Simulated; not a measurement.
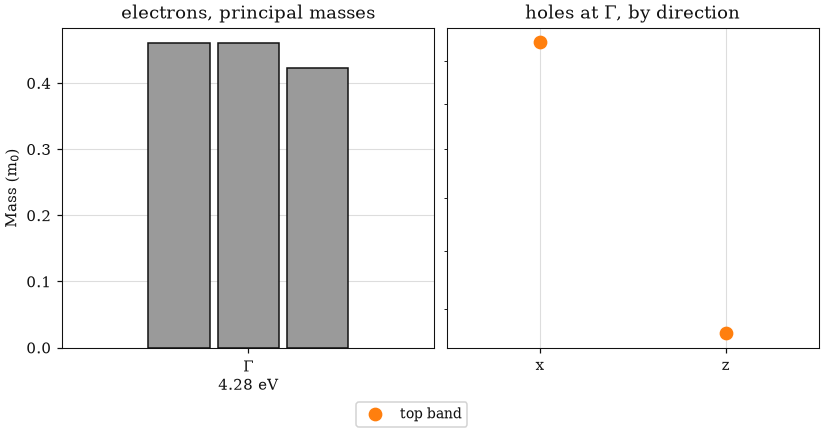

Effective masses at the band extrema of rutile-type ZnF₂, space group P4_2/mnm (No. 136), 6 atoms in the cell, in a cell relaxed beforehand (a = 4.703 Å, c = 3.127 Å (tetragonal axes)), in units of the free-electron mass, from finite differences of the levels. Left, the three principal masses of each conduction valley, with its energy above the valence top; right, the masses of the band at the valence top.

Level of theory: r2SCAN, built-in PAW set, no spin polarisation, no spin-orbit coupling, 4×4×6 k mesh, 500 eV cutoff.

> What are the masses of the lowest valley?

It lies at Γ, 4.28 eV above the valence top, with one mass of 0.423 and two of 0.461. Its 1 equivalent valley gives a density-of-states mass N^(2/3) (m1 m2 m3)^(1/3) = 0.448.

> How do the hole masses depend on direction?

Along x (in the plane) 3.29; along z (along c) 2.12.

Not shown: two further valence bands at Γ, 0.368 eV under the top and another valence maximum at R, 0.066 eV under the top.

The PAW data sets were made with another functional. LDA, GGA and most meta-GGA functionals understate gaps. An understated gap makes light masses too light.

Run time: the run behind this (6 atoms in its input) took 8 s (wall time) on 2 threads of Arm Neoverse V2, with a peak memory of 0.44 GiB. The command was `dft run input.yaml --threads 2 --pin off --max-ram 6144MiB --backend cpu --events-out ev --progress --plain --runs-dir out`. The host was shared, so the time is rough. The program was a development build.
